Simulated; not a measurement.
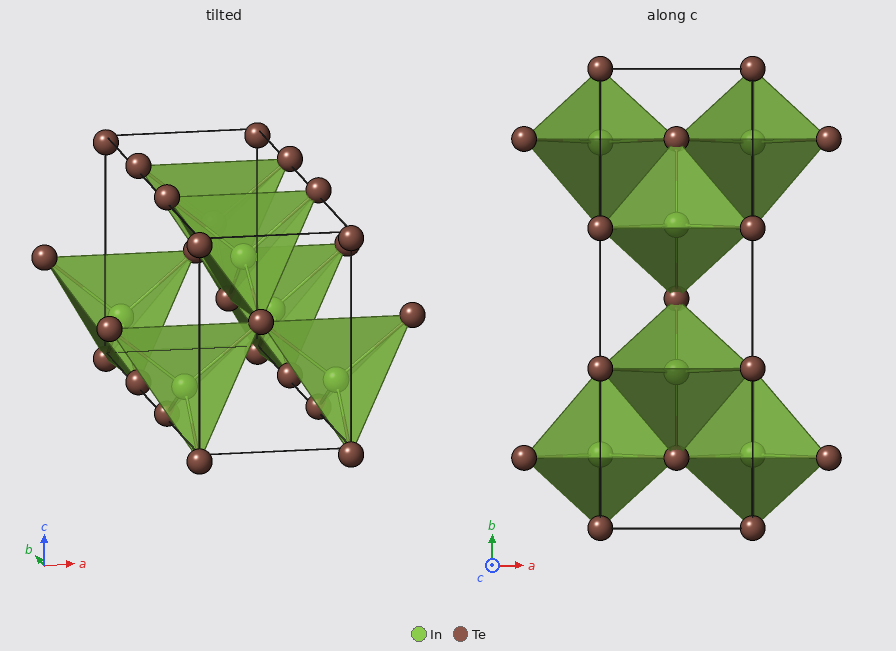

Shown here is a polyhedral view of the crystal, taken slightly off an axis and along the c axis. The wireframe shows the conventional unit cell. Some neighbours outside the box are added.

In2Te3, space group Imm2 (No. 44), a = 4.420 Å, b = 13.323 Å, c = 6.348 Å, α = 90.00°, β = 90.00°, γ = 90.00°. It goes back to a structure listed in the Materials Project. Earlier steps of the study may have refined or changed the cell and positions. An electronic-structure calculation with the program was run on it.

This one geometry was computed with an electronic-structure code (DFT, plane waves, PAW) at five levels of theory: HSE06, PBE0, r2SCAN, PBE with spin-orbit coupling and PBE. It was relaxed beforehand with r2SCAN.

Which level gives the highest pressure at this volume, and what does that say about its equilibrium volume?

Answer. Highest: PBE with spin-orbit coupling (1.2 GPa) and PBE (1.1 GPa), which points to the largest equilibrium volume. Lowest, with the smallest volume: HSE06 (-0.2 GPa), PBE0 (-0.3 GPa) and r2SCAN (0.0 GPa). Levels within 0.5 GPa of each other can't be told apart.

How does the band gap change with the level of theory?

Answer. PBE: a gap of 0.19 eV, indirect; PBE with spin-orbit coupling: a gap of 0.20 eV, direct; r2SCAN: a gap of 0.56 eV, indirect; HSE06: a gap of 0.92 eV, indirect; PBE0: a gap of 1.54 eV, indirect.

Collect the results in a table.

Answer.
| level | cutoff (eV) | k-mesh of the run's cell | gap (eV) | pressure (GPa) |
| --- | --- | --- | --- | --- |
| HSE06 | 420 | 4×4×4 | 0.92 | -0.2 |
| PBE0 | 420 | 4×4×4 | 1.54 | -0.3 |
| r2SCAN | 500 | 8×8×8 | 0.56 | 0.0 |
| PBE with spin-orbit coupling | 420 | 8×8×8 | 0.20 | 1.2 |
| PBE | 420 | 8×8×8 | 0.19 | 1.1 |

Gaps are taken on the k-mesh or band path of each run.

Time and hardware: 5 timed runs behind this (inputs of 5 atoms) needed 55 s to 4.1 min of wall time each (median 83 s), on 2 threads of AMD EPYC 7R13 (Zen 3), plus one NVIDIA H100 GPU for 3 of the runs. For example: PBE band structure, 55 s on 2 threads; r2SCAN single point, 83 s on 2 threads; HSE06 single point, 4 min on one NVIDIA H100 GPU, with 2 threads; PBE0 single point, 4.1 min on one NVIDIA H100 GPU, with 2 threads. This isn't a like-for-like benchmark. The hosts were shared with other jobs. The program was a development build.
